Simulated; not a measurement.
# Energy of WSe2 along a shift of atoms along one path

System: WSe2 (P2₁/m, 6 atoms in the cell).
Method: DFT PBEsol, scalar-relativistic, plane waves, PAW, no spin polarisation.

The 6 runs differ only in the geometry, by a shift of atoms along one path in a fixed cell. The shift s is measured from run 4: W1 moves along the Cartesian direction (0.71, 0.71, 0.00), and W2, Se3, Se4, Se5 and Se6 with it in fixed proportion. The structure derives from an entry of the Crystallography Open Database.

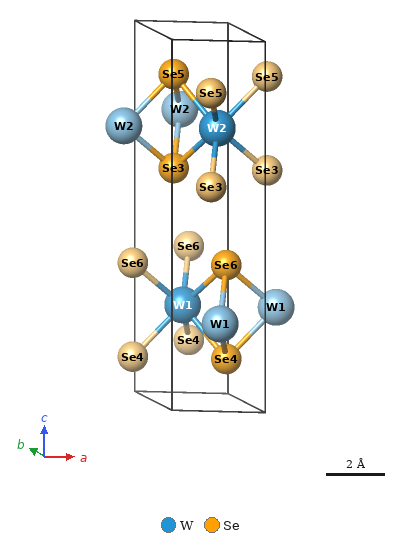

Figure 1. The structure of run 4 (ball-and-stick view of the cell of the calculation, seen slightly off an axis; neighbours outside the cell are drawn fainter; atoms are numbered from 1 in the order of the input). An atom can appear more than once, as a periodic image.

### Input of run 4
```yaml
crystal:
  lattice:
    - [3.2711504299, 0.0, 0.0]
    - [-1.6355752149, 2.8328993719, 0.0]
    - [0.0, 0.0, 13.2206659015]
  atoms:
    - { symbol: W, position: [0.4015267775, 0.7165877326, 0.25] }
    - { symbol: W, position: [0.5984732225, 0.2834122674, 0.75] }
    - { symbol: Se, position: [0.2652793003, 0.6168476568, 0.623386149] }
    - { symbol: Se, position: [0.7347206997, 0.3831523432, 0.123386149] }
    - { symbol: Se, position: [0.2652793003, 0.6168476568, 0.876613851] }
    - { symbol: Se, position: [0.7347206997, 0.3831523432, 0.376613851] }
basis:
  ecutwfc: 420
kpoints:
  mp_grid: { grid: [12, 12, 2] }
hamiltonian:
  xc: pbesol
scf:
  occupations: { method: gaussian, width: 0.05 }
output:
  forces: true
  stress: true
  eigenvalues: true
```

Command:
```bash
dft run input.yaml --threads 2 --pin off --max-ram 5120MiB --backend cpu --events-out ev --progress --plain --runs-dir out
```

Run 2 differs from it as follows:
```diff
-    - { symbol: W, position: [0.4015267775, 0.7165877326, 0.25] }
-    - { symbol: W, position: [0.5984732225, 0.2834122674, 0.75] }
-    - { symbol: Se, position: [0.2652793003, 0.6168476568, 0.623386149] }
-    - { symbol: Se, position: [0.7347206997, 0.3831523432, 0.123386149] }
-    - { symbol: Se, position: [0.2652793003, 0.6168476568, 0.876613851] }
-    - { symbol: Se, position: [0.7347206997, 0.3831523432, 0.376613851] }
+    - { symbol: W, position: [0.231043167, 0.5917850678, 0.25] }
+    - { symbol: W, position: [0.768956833, 0.4082149322, 0.75] }
+    - { symbol: Se, position: [0.4354143829, 0.7413951815, 0.623386149] }
+    - { symbol: Se, position: [0.5645856171, 0.2586048185, 0.123386149] }
+    - { symbol: Se, position: [0.4354143829, 0.7413951815, 0.876613851] }
+    - { symbol: Se, position: [0.5645856171, 0.2586048185, 0.376613851] }
```

### Results, with one run withheld

| run | shift s of W1 (Å) | free energy per atom, from the lowest run given (meV) | pressure (GPa) | gap on the mesh (eV) | force along the path (eV/Å) |
| --- | --- | --- | --- | --- | --- |
| 1 | −0.6000 | 5.40 | 0.32 | 1.03 | 0.162 |
| 2 | −0.5000 | ? | ? | ? | ? |
| 3 | −0.4000 | 0.00 | 0.12 | 1.03 | 0.141 |
| 4 | 0.0000 | 0.73 | 0.14 | 1.03 | −0.205 |
| 5 | 0.1000 | 4.95 | 0.29 | 1.01 | −0.299 |
| 6 | 0.2000 | 10.54 | 0.48 | 0.99 | −0.365 |

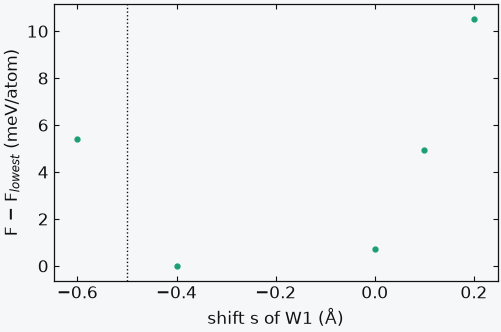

Figure 2. Free energy per atom of the runs given; the dotted line marks run 2.

Estimate the energy of run 2 from the others.

A cubic polynomial in the coordinate, fitted to the 5 runs given, misses them by at most 0.17 meV per atom. With x = s + 0.1400, it reads F = −1.8324 + 8.7528 x + 69.685 x² + 35.728 x³ (meV per atom). At run 2 it gives 2.38 meV per atom, and the run itself gives 2.61. The slope of the fit gives a force −dF/ds of 0.165 eV/Å along the path (summed over the atoms that move), and the printed forces give 0.167 eV/Å. The fit has its minimum at s = −0.2062 Å. The gap on the mesh lies between 0.99 eV (run 6) and 1.03 eV (run 3); run 2 has 1.03 eV. These are gaps of this functional on this mesh, which can miss the band edges; they aren't the measured gap.

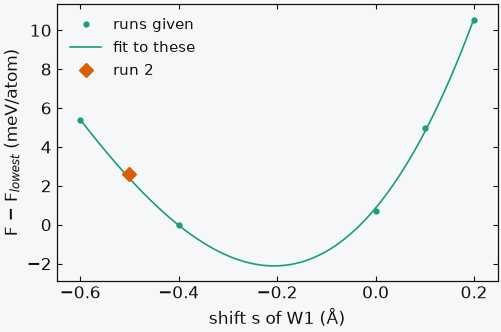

Figure 3. The fit and the withheld run.

### Output, shortened to warnings, some set-up lines, iterations and results (run 2)
```
Basis set: ecut = 420 eV, 2457 PW (Γ), exchange–correlation on 48×48×180 points (8 copies of the dense FFT grid, shifted against one another)
Symmetry: 4 space group operations
k-points: 148 of 288
Initial density: superposition of atomic densities (neutral atoms: chi_scale 0, normalization atom), corrected by the library's trained network
[...]
SCF iter   1: F=—  HF=-42213.497986 eV  |F-HF|=—  |Δ(HF+E_count)|=         —  Δρ=4.98e-3  dr2=2.32e-2  ethr=1.77e-3  ⟨swp⟩=6.3  Hψ=30207  notcnv=0  defer=8
SCF iter   2: F=—  HF=-42213.500206 eV  |F-HF|=—  |Δ(HF+E_count)|=   2.22e-3  Δρ=2.71e-3  dr2=3.13e-3  ethr=2.53e-5  ⟨swp⟩=2.3  Hψ=14022  notcnv=0  defer=262
SCF iter   3: F=—  HF=-42213.501831 eV  |F-HF|=—  |Δ(HF+E_count)|=   1.63e-3  Δρ=1.42e-3  dr2=8.99e-4  ethr=3.40e-6  ⟨swp⟩=2.5  Hψ=10856  notcnv=0  defer=143
SCF iter   4: F=—  HF=-42213.502562 eV  |F-HF|=—  |Δ(HF+E_count)|=   7.31e-4  Δρ=9.97e-5  dr2=2.10e-5  ethr=9.77e-7  ⟨swp⟩=2.0  Hψ=10485  notcnv=0  defer=143
SCF iter   5: F=—  HF=-42213.502574 eV  |F-HF|=—  |Δ(HF+E_count)|=   1.22e-5  Δρ=2.86e-5  dr2=1.20e-6  ethr=2.28e-8  ⟨swp⟩=2.0  Hψ=10179  notcnv=0  defer=143
SCF iter   6: F=—  HF=-42213.502575 eV  |F-HF|=—  |Δ(HF+E_count)|=   1.16e-6  Δρ=1.06e-5  dr2=1.89e-7  ethr=1.31e-9  ⟨swp⟩=2.0  Hψ=14375  notcnv=0  defer=143
SCF iter   7: F=-42213.502575 eV  HF=-42213.502575 eV  |F-HF|=1.76e-8  |Δ(HF+E_count)|=   1.97e-7  Δρ=3.08e-6  dr2=1.70e-8  ethr=1.09e-10  ⟨swp⟩=8.0  Hψ=31927  notcnv=0
SCF 1 converged in 7 iterations: F = -42213.502575 eV  dr2 = 1.70e-8
SCF converged after 7 iterations
Free energy (F): -42213.502575 eV
Harris-Foulkes:  -42213.502575 eV  (|F-HF|=1.76e-8)
Internal energy: -42213.502575 eV  (E = F + TS)
E sigma→0 (E₀):  -42213.502575 eV
Fermi energy:    13.112533 eV
--- Per-component energies (eV) ---
  E_band       = -1709.606877
  E_kinetic    = 1380.345115
  E_local      = -11757.611848  (includes V_loc(G=0)·N_el)
  E_nonlocal   = -2362.029174
  E_hartree    = 5643.974393
  E_xc         = -946.373795
  E_vxc        = -873.101338  (∫ρ·V_xc dr)
  E_paw        = -24344.624184  (= ΣΔE_a)
  E_vpaw       = 614.845398  (= ΣTr[D̂ρ^β])
  E_aug_tail   = -0.002553  (compensation charges beyond the density's cutoff)
  E_ewald      = -9831.657915
  E_core_change = 4.477386  (= ΣΔE_core)
  E_smearing   = -0.000000  (= −TS)
  E_closure    = 0.000000  (closes the sum)
  Σ components = -42213.502575   (vs F -42213.502575, Δ=0.00e0)
--- Forces (eV/Å), atoms counted from 1 ---
  atom   1  W      0.03135636     0.04535720     0.00000000
  atom   2  W     -0.03135636    -0.04535720     0.00000000
  atom   3  Se    -0.00160804    -0.01919301     0.03225259
  atom   4  Se     0.00160804     0.01919301     0.03225259
  atom   5  Se    -0.00160804    -0.01919301    -0.03225259
  atom   6  Se     0.00160804     0.01919301    -0.03225259
  max |Σ_I F_I| component: 1.39e-17 eV/Å
--- Stress (GPa, compression-positive) ---
        0.059376      -0.099596       0.000000
       -0.099596       0.136348       0.000000
        0.000000       0.000000       0.445328
  P = ⅓ Tr σ = 0.2137 GPa (2.137 kbar)
```

Notes: Spin–orbit coupling is left out, which matters for W.

Timing: 6 timed runs behind this (PBEsol single point; inputs of 6 atoms) needed 26 to 34 s of wall time each (median 29 s), on 2 threads of Arm Neoverse V1. The hosts were shared with other jobs. The program was a development build.
